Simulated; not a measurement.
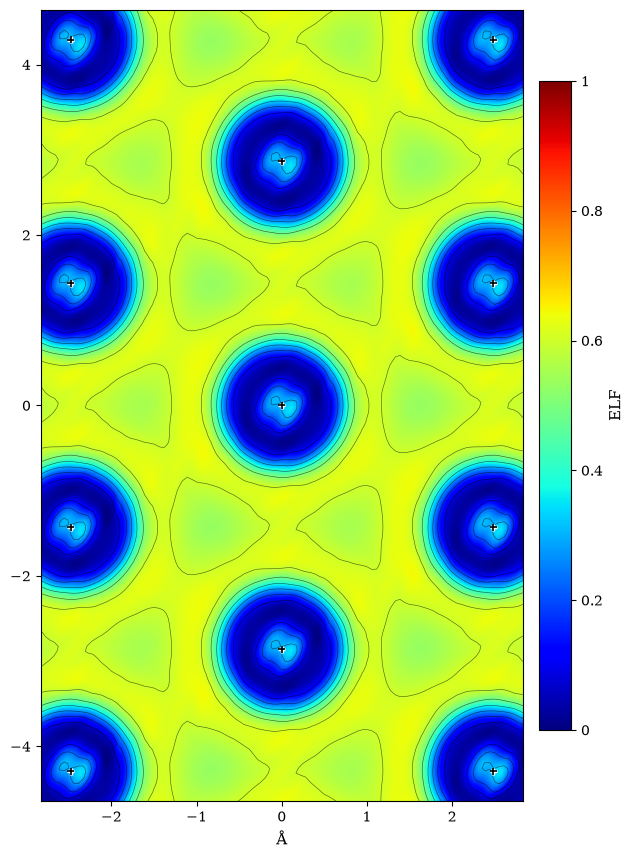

The ELF on a plane through atoms (crosses mark nuclei in the plane).

Level of theory: DFT PBE, scalar-relativistic, plane waves, PAW.

Candidates:
A. MgAl15Ru16 (cell with a defect), a = 8.50 Å, b = 8.50 Å, c = 8.50 Å, α = 60.00°, β = 60.00°, γ = 60.00°. Computed without spin polarisation.
B. Al, a = 4.96 Å, b = 2.86 Å, c = 14.24 Å, α = 90.00°, β = 100.02°, γ = 90.00°. Space group C2/m; not relaxed (largest force 1.0 eV/Å).

Question: Which system is this?

Answer: Candidate B: Al on the (001) plane of the conventional cell, which holds Al. Al–Al (2.86 Å): the ELF peaks at about 0.65 between the atoms.

Timing: of two timed runs behind this, the shorter took 29 s of wall time and the longer 33 s, on 2 to 4 threads of AMD EPYC 7R43 (Zen 3) or Intel Xeon 6975P-C (Granite Rapids). Shared hosts; development build.
